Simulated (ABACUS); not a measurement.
Band-structure run, with input and output: Ge

System: Ge (2 atoms in the cell).
Method: Kohn-Sham DFT of a periodic cell, TASK, SG15 ONCV 1.2 PBE, no spin polarisation (ABACUS 3.10.1).

The structure derives from a Materials Project entry. It belongs to a series of runs on one base structure; here: bands on the converged density.

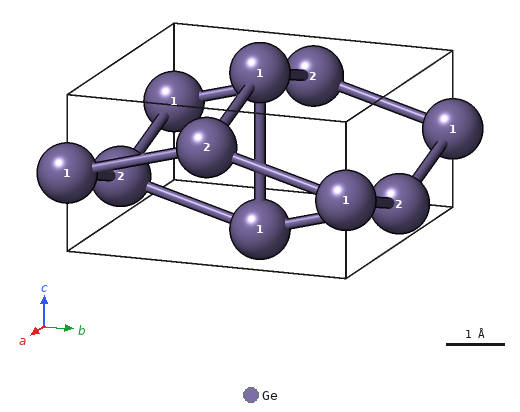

*The structure (ball-and-stick view of the cell 2 times as large as that of the calculation, set on its symmetry axes, seen slightly off an axis; atoms are numbered from 1 in the order of the input).*

Near neighbours in the crystal (not all of them lie inside the picture): Ge has 6 Ge at 2.67 to 2.79 Å.

**Input file**
```
INPUT_PARAMETERS
suffix              Ge
calculation         nscf
basis_type          pw
pseudo_dir          ./
symmetry            -1
dft_functional      MGGA_X_TASK+LDA_C_PW
ecutwfc             91.0
pseudo_rcut         7
nspin               1
nbands              24
ks_solver           dav
smearing_method     fd
smearing_sigma      0.00367493
scf_thr             1e-08
scf_nmax            100
mixing_type         broyden
mixing_beta         0.7
mixing_tau          1
init_chg            file
pw_diag_thr         1e-07
out_band            1
kpar                4
```

**File STRU**
```
ATOMIC_SPECIES
Ge 72.6300 Ge_ONCV_PBE-1.2.upf

LATTICE_CONSTANT
1.8897261246

LATTICE_VECTORS
-2.5744897200 2.5744897200 1.3974126450
2.5744897200 -2.5744897200 1.3974126450
2.5744897200 2.5744897200 -1.3974126450

ATOMIC_POSITIONS
Direct

Ge
0.0
2
0.5000000000 0.5000000000 0.0000000000 1 1 1
0.2500000000 0.7500000000 0.5000000000 1 1 1
```

**File KPT**
```
K_POINTS
11
Line
0.00000000 0.00000000 0.00000000 10 // G
0.00000000 0.00000000 0.50000000 10 // X
-0.50000000 0.50000000 0.50000000 10 // M
0.00000000 0.00000000 0.00000000 10 // G
0.32365581 0.32365581 -0.32365581 10 // Z
0.25000000 0.25000000 0.25000000 10 // P
0.00000000 0.50000000 0.00000000 10 // N
-0.32365581 0.67634419 0.32365581 10 // Z1
-0.50000000 0.50000000 0.50000000 1 // M
0.00000000 0.00000000 0.50000000 10 // X
0.25000000 0.25000000 0.25000000 1 // P
```

Launched with:
```bash
OMP_NUM_THREADS=1 mpirun -np 4 abacus > log
```

**Output**
```
ABACUS v3.10.1

               Atomic-orbital Based Ab-initio Computation at UStc

 ------------------------------------------------------------------------------------

 READING GENERAL INFORMATION
                           global_out_dir = OUT.Ge/
                           global_in_card = INPUT
                               pseudo_dir = ./
                              orbital_dir =
                                    DSIZE = 4
                                    GSIZE = 1

 READING UNITCELL INFORMATION
                                    ntype = 1
                  lattice constant (Bohr) = 1.88973
              lattice constant (Angstrom) = 1

 READING ATOM TYPE 1
                               atom label = Ge
                      L=0, number of zeta = 1
                      L=1, number of zeta = 1
                      L=2, number of zeta = 1
             number of atom for this type = 2

                        TOTAL ATOM NUMBER = 2
DIRECT COORDINATES
    atom                   x                   y                   z     mag                  vx                  vy                  vz
taud_Ge1            0.5000000000        0.5000000000        0.0000000000  0.0000        0.0000000000        0.0000000000        0.0000000000
taud_Ge2            0.2500000000        0.7500000000        0.5000000000  0.0000        0.0000000000        0.0000000000        0.0000000000

                          Volume (Bohr^3) = 250.014
                             Volume (A^3) = 37.0481

 Lattice vectors: (Cartesian coordinate: in unit of a_0)
             -2.57449            +2.57449            +1.39741
             +2.57449            -2.57449            +1.39741
             +2.57449            +2.57449            -1.39741
 Reciprocal vectors: (Cartesian coordinate: in unit of 2 pi/a_0)
                   +0           +0.194213           +0.357804
            +0.194213                  +0           +0.357804
            +0.194213           +0.194213                  +0
 The esolver type has been set to : ksdft_pw

                PAO radial cut off (Bohr) = 7

 Read in pseudopotential file is Ge_ONCV_PBE-1.2.upf
                     pseudopotential type = NC
          exchange-correlation functional = PBE
                 nonlocal core correction = 0
                        valence electrons = 14
                                     lmax = 2
                           number of zeta = 0
                     number of projectors = 6
                           L of projector = 0
                           L of projector = 0
                           L of projector = 1
                           L of projector = 1
                           L of projector = 2
                           L of projector = 2
 XC functional updated to : MGGA_X_TASK+LDA_C_PW
          exchange-correlation functional = MGGA_X_TASK+LDA_C_PW
     initial pseudo atomic orbital number = 0

 SETUP THE ELECTRONS NUMBER
            electron number of element Ge = 14
      total electron number of element Ge = 28
            AUTOSET number of electrons:  = 28
                           occupied bands = 14
                                   NBANDS = 24
                                   NLOCAL = 18

%%%%%%%%%%%%%%%%%%%%%%%%%%%%%%%%%%%%%%%%%%%%%%%%%%%%%%%%%%%%%%%%%%%%%%%%%%%%%%%%%%%%%%%%%%%%%%%%%%%%%%%%%%
 Warning: the number of valence electrons in pseudopotential > 4 for Ge: [Ar] 3d10 4s2 4p2
 Pseudopotentials with additional electrons can yield (more) accurate outcomes, but may be less efficient.
 If you're confident that your chosen pseudopotential is appropriate, you can safely ignore this warning.
%%%%%%%%%%%%%%%%%%%%%%%%%%%%%%%%%%%%%%%%%%%%%%%%%%%%%%%%%%%%%%%%%%%%%%%%%%%%%%%%%%%%%%%%%%%%%%%%%%%%%%%%%%

 SETUP THE PLANE WAVE BASIS
 energy cutoff for charge/potential (unit:Ry) = 364
            fft grid for charge/potential = [ 45, 45, 45 ]
                        fft grid division = [ 1, 1, 1 ]
        big fft grid for charge/potential = [ 45, 45, 45 ]
                                     nbxx = 91125
                                     nrxx = 91125

 SETUP PLANE WAVES FOR CHARGE/POTENTIAL
                    number of plane waves = 29337
                         number of sticks = 1053

 PARALLEL PW FOR CHARGE/POTENTIAL
     PROC   COLUMNS(POT)             PW
        1           1053          29337
 --------------- sum -------------------
        1           1053          29337
                            number of |g| = 1692
                                  max |g| = 32.925
                                  min |g| = 0

----------- Double Check Mixing Parameters Begin ------------
mixing_type: broyden
mixing_beta: 0.7
mixing_gg0: 1
mixing_gg0_min: 0.1
mixing_ndim: 8
----------- Double Check Mixing Parameters End ------------

 SETUP K-POINTS
                                    nspin = 1
                                   nkstot = 92
K-POINTS DIRECT COORDINATES
 KPOINTS    DIRECT_X    DIRECT_Y    DIRECT_Z  WEIGHT
       1  0.00000000  0.00000000  0.00000000  1.0000
       2  0.00000000  0.00000000  0.05000000  1.0000
       3  0.00000000  0.00000000  0.10000000  1.0000
       4  0.00000000  0.00000000  0.15000000  1.0000
       5  0.00000000  0.00000000  0.20000000  1.0000
       6  0.00000000  0.00000000  0.25000000  1.0000
       7  0.00000000  0.00000000  0.30000000  1.0000
       8  0.00000000  0.00000000  0.35000000  1.0000
       9  0.00000000  0.00000000  0.40000000  1.0000
      10  0.00000000  0.00000000  0.45000000  1.0000
      11  0.00000000  0.00000000  0.50000000  1.0000
      12 -0.05000000  0.05000000  0.50000000  1.0000
      13 -0.10000000  0.10000000  0.50000000  1.0000
      14 -0.15000000  0.15000000  0.50000000  1.0000
      15 -0.20000000  0.20000000  0.50000000  1.0000
      16 -0.25000000  0.25000000  0.50000000  1.0000
      17 -0.30000000  0.30000000  0.50000000  1.0000
      18 -0.35000000  0.35000000  0.50000000  1.0000
      19 -0.40000000  0.40000000  0.50000000  1.0000
      20 -0.45000000  0.45000000  0.50000000  1.0000
      21 -0.50000000  0.50000000  0.50000000  1.0000
      22 -0.45000000  0.45000000  0.45000000  1.0000
      23 -0.40000000  0.40000000  0.40000000  1.0000
      24 -0.35000000  0.35000000  0.35000000  1.0000
      25 -0.30000000  0.30000000  0.30000000  1.0000
      26 -0.25000000  0.25000000  0.25000000  1.0000
      27 -0.20000000  0.20000000  0.20000000  1.0000
      28 -0.15000000  0.15000000  0.15000000  1.0000
      29 -0.10000000  0.10000000  0.10000000  1.0000
      30 -0.05000000  0.05000000  0.05000000  1.0000
[... 62 further k points ...]

           k-point number in this process = 23
       minimum distributed K point number = 23

[... K-POINTS CARTESIAN COORDINATES: 23 rows ...]

[... K-POINTS DIRECT COORDINATES: 23 rows ...]

 SETUP PLANE WAVES FOR WAVE FUNCTIONS
     energy cutoff for wavefunc (unit:Ry) = 91
              fft grid for wave functions = [ 45, 45, 45 ]
                    number of plane waves = 4417
                         number of sticks = 291

 PARALLEL PW FOR WAVE FUNCTIONS
     PROC   COLUMNS(POT)             PW
        1            291           4417
 --------------- sum -------------------
        1            291           4417

 SETUP NONLOCAL PSEUDOPOTENTIALS IN PLANE WAVE BASIS
 Ge non-local projectors:
 projector 1 L=0
 projector 2 L=0
 projector 3 L=1
 projector 4 L=1
 projector 5 L=2
 projector 6 L=2
      TOTAL NUMBER OF NONLOCAL PROJECTORS = 36

 Init Non-Local PseudoPotential table :
 Init Non-Local-Pseudopotential done.

                                     npwx = 3688

 -------------------------------------------
 NONSELF-CONSISTENT
 -------------------------------------------
                                 init_chg = file
 try to read charge from file
 Read in the charge density: OUT.Ge//Ge-CHARGE-DENSITY.restart
 try to read kinetic energy density from file
 Read in the kinetic energy density: OUT.Ge//Ge-TAU-DENSITY.restart

 PW ALGORITHM --------------- ION=   1  ELEC=   1--------------------------------

 k(1/92) Iter steps (avg)=18 threshold=1e-07

 k(2/92) Iter steps (avg)=20 threshold=1e-07
 k(3/92) Iter steps (avg)=19 threshold=1e-07

 k(4/92) Iter steps (avg)=19 threshold=1e-07
 k(5/92) Iter steps (avg)=18 threshold=1e-07

 k(6/92) Iter steps (avg)=19 threshold=1e-07
 k(7/92) Iter steps (avg)=19 threshold=1e-07

 k(8/92) Iter steps (avg)=19 threshold=1e-07

 k(9/92) Iter steps (avg)=19 threshold=1e-07

 k(10/92) Iter steps (avg)=20 threshold=1e-07

 k(11/92) Iter steps (avg)=19 threshold=1e-07

 k(12/92) Iter steps (avg)=20 threshold=1e-07
 k(13/92) Iter steps (avg)=20 threshold=1e-07
 k(14/92) Iter steps (avg)=21 threshold=1e-07
 k(15/92) Iter steps (avg)=19 threshold=1e-07
 k(16/92) Iter steps (avg)=20 threshold=1e-07
 k(17/92) Iter steps (avg)=19 threshold=1e-07
 k(18/92) Iter steps (avg)=20 threshold=1e-07
 k(19/92) Iter steps (avg)=19 threshold=1e-07
 k(20/92) Iter steps (avg)=20 threshold=1e-07
 k(21/92) Iter steps (avg)=20 threshold=1e-07
 k(22/92) Iter steps (avg)=19 threshold=1e-07
 k(23/92) Iter steps (avg)=24 threshold=1e-07
[... levels at 23 k points of this process ...]

 Density error is 0.00000000000
                          Error Threshold = 1.00000000000e-07
----------------------------------------------------------
     Energy           Rydberg                 eV
----------------------------------------------------------
 E_KohnSham     -276.6469511921      -3763.9748705405
 E_KS(sigma->0) -276.6468452314      -3763.9734288718
 E_Harris       -276.6469511921      -3763.9748705405
 E_band         -3.7296675066        -50.7447297353
 E_one_elec     -82.5915805392       -1123.7161021585
 E_Hartree      58.5277967231        796.3115268199
 E_xc           -28.5000865031       -387.7635699352
 E_Ewald        -224.0828689516      -3048.8038419292
 E_entropy(-TS) -0.0002119213        -0.0028833374
 E_descf        0.0000000000         0.0000000000
 E_exx          0.0000000000         0.0000000000
 E_Fermi        1.1612705533         15.7998964443
----------------------------------------------------------

 charge density convergence is achieved
 final etot is -3763.9748705 eV
 EFERMI = 15.799896444 eV

 STATE ENERGY(eV) AND OCCUPATIONS    NSPIN == 1
 1/23 kpoint (Cartesian) = 0.0000 0.0000 0.0000 (3637 pws)
       1       -6.52005      0.0217391
       2       -6.44491      0.0217391
       3       -6.43572      0.0217391
       4       -6.39709      0.0217391
       5       -6.12592      0.0217391
       6       -6.12592      0.0217391
       7       -6.12192      0.0217391
       8       -6.12192      0.0217391
       9       -5.95755      0.0217391
      10       -5.77114      0.0217391
      11      -0.238241      0.0217391
      12        10.0143      0.0217391
      13        13.5365      0.0217391
      14        13.5365      0.0217391
      15        23.4629    5.99130e-69
      16        24.7247    6.56939e-80
      17        24.7247    6.56939e-80
      18        25.3355    3.25154e-85
      19        25.4484    3.39866e-86
      20        34.0652        0.00000
      21        34.3231        0.00000
      22        35.5681        0.00000
      23        36.0354        0.00000
      24        37.4439        0.00000

 2/23 kpoint (Cartesian) = 0.0097107 0.0097107 0.0000 (3641 pws)
       1       -6.51721      0.0217391
       2       -6.44152      0.0217391
       3       -6.43668      0.0217391
       4       -6.39870      0.0217391
       5       -6.12713      0.0217391
       6       -6.12440      0.0217391
       7       -6.12083      0.0217391
       8       -6.12059      0.0217391
       9       -5.95972      0.0217391
      10       -5.77507      0.0217391
      11      -0.205292      0.0217391
      12        9.78793      0.0217391
      13        13.5769      0.0217391
      14        13.7129      0.0217391
      15        23.6066    3.37870e-70
      16        24.4425    1.85714e-77
      17        24.5802    1.18231e-78
      18        25.3191    4.51345e-85
      19        25.5562    3.93913e-87
      20        34.2406        0.00000
      21        34.4710        0.00000
      22        35.4202        0.00000
      23        35.8286        0.00000
      24        37.5245        0.00000

 3/23 kpoint (Cartesian) = 0.019421 0.019421 0.0000 (3637 pws)
       1       -6.50873      0.0217391
       2       -6.43938      0.0217391
       3       -6.43152      0.0217391
       4       -6.40329      0.0217391
       5       -6.13080      0.0217391
       6       -6.12005      0.0217391
       7       -6.11777      0.0217391
       8       -6.11662      0.0217391
       9       -5.96621      0.0217391
      10       -5.78662      0.0217391
      11      -0.106408      0.0217391
      12        9.21882      0.0217391
      13        13.6975      0.0217391
      14        14.1376      0.0217391
      15        23.8403    3.15648e-72
      16        24.0322    6.79153e-74
      17        24.1798    3.55036e-75
      18        25.2725    1.14704e-84
      19        25.6649    4.47388e-88
      20        34.7244        0.00000
      21        34.8906        0.00000
      22        35.0974        0.00000
      23        35.4225        0.00000
      24        37.7634        0.00000

 4/23 kpoint (Cartesian) = 0.029132 0.029132 0.0000 (3643 pws)
       1       -6.49475      0.0217391
       2       -6.44342      0.0217391
       3       -6.41576      0.0217391
       4       -6.40967      0.0217391
       5       -6.13715      0.0217391
       6       -6.11348      0.0217391
       7       -6.11336      0.0217391
       8       -6.11012      0.0217391
       9       -5.97692      0.0217391
      10       -5.80505      0.0217391
      11      0.0584280      0.0217391
      12        8.47491      0.0217391
      13        13.8976      0.0217391
      14        14.6588      0.0217391
      15        23.0933    9.72644e-66
      16        23.5979    4.02204e-70
      17        24.7230    6.79545e-80
      18        25.2026    4.63560e-84
      19        25.6732    3.79199e-88
      20        34.7401        0.00000
      21        34.9617        0.00000
      22        35.4705        0.00000
      23        35.5250        0.00000
      24        38.1512        0.00000

 5/23 kpoint (Cartesian) = 0.038843 0.038843 0.0000 (3641 pws)
       1       -6.47556      0.0217391
       2       -6.44821      0.0217391
       3       -6.41915      0.0217391
       4       -6.39267      0.0217391
       5       -6.14655      0.0217391
       6       -6.10856      0.0217391
       7       -6.10552      0.0217391
       8       -6.10121      0.0217391
       9       -5.99155      0.0217391
      10       -5.82917      0.0217391
      11       0.289212      0.0217391
      12        7.65739      0.0217391
      13        14.1756      0.0217391
      14        15.2004      0.0217390
      15        22.2687    1.41261e-58
      16        22.9091    3.86753e-64
      17        25.1196    2.43838e-83
      18        25.5990    1.67262e-87
      19        25.6527    5.71493e-88
      20        34.4047        0.00000
      21        34.5831        0.00000
      22        36.2899        0.00000
      23        36.3136        0.00000
      24        38.6734        0.00000

 6/23 kpoint (Cartesian) = 0.048553 0.048553 0.0000 (3647 pws)
       1       -6.45311      0.0217391
       2       -6.45156      0.0217391
       3       -6.42828      0.0217391
       4       -6.36556      0.0217391
       5       -6.15944      0.0217391
       6       -6.10473      0.0217391
       7       -6.09698      0.0217391
       8       -6.09003      0.0217391
       9       -6.00939      0.0217391
      10       -5.85743      0.0217391
      11       0.585794      0.0217391
      12        6.81869      0.0217391
      13        14.5295      0.0217391
      14        15.7399      0.0167035
      15        21.4084    4.19421e-51
      16        22.1692    1.03269e-57
      17        25.0346    1.33512e-82
      18        25.4757    1.97007e-86
      19        26.7892        0.00000
      20        34.1119        0.00000
      21        34.2474        0.00000
      22        37.1181        0.00000
      23        37.2098        0.00000
      24        39.3108        0.00000

[... levels at 17 further k points ...]

 --------------------------------------------
 !FINAL_ETOT_IS -3763.974870540482 eV
 --------------------------------------------

 Output bands in file: OUT.Ge/BANDS_1.dat
```

**Results in brief**

| quantity | value |
| --- | --- |
| outcome | converged |
| space group (tolerance 0.01 Å) | I4₁/amd (141) |
| electrons treated | 28 |
| Fermi energy of the self-consistent step | 16.200 eV |
| hardware | 4 threads of Intel Xeon (Granite Rapids), 12 GiB of memory available, shared host |
| wall time | 35 s (CPU time 2.3 min) |
| peak memory | 0.48 GiB |
